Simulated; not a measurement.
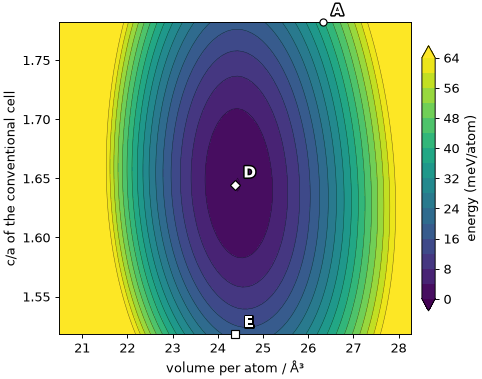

BaAg₂S₂ (P-3m1, No. 164; 5 atoms in the cell). The energy is mapped over volume and the cell's shape. The first coordinate is: volume per atom; the second: c/a of the conventional cell. Nothing is relaxed (fractional coordinates fixed). The grid has 5 × 5 points. Points are written as (first, second). Energies are in meV/atom, from the lowest grid point. Computed with DFT PBE, scalar-relativistic, plane waves, PAW. Settings: cutoff 420 eV, k-mesh 9×9×4 in the order of the run's cell vectors, gaussian smearing 0.05 eV, no spin polarisation.

In the figure: filled contours, one colour for all values above the top of the scale, lettered points. Between grid points the surface is interpolated.

Is A the lowest point of the computed grid?

Answer. No. A lies 39 meV/atom above the lowest grid point, which is at (24.38 Å³, 1.645).

Rank the lettered points by energy, lowest first.

Answer. D (0 meV/atom), E (18 meV/atom), A (39 meV/atom).

Timing: the run behind this (5 atoms in its input) needed 4.7 min of wall time on one thread of Arm Neoverse V1. The command was `dft run input.yaml --threads 1 --pin off --max-ram 2048MiB --backend cpu --events-out ev --progress --plain --runs-dir out`. The host was shared with other jobs. The program was a development build.
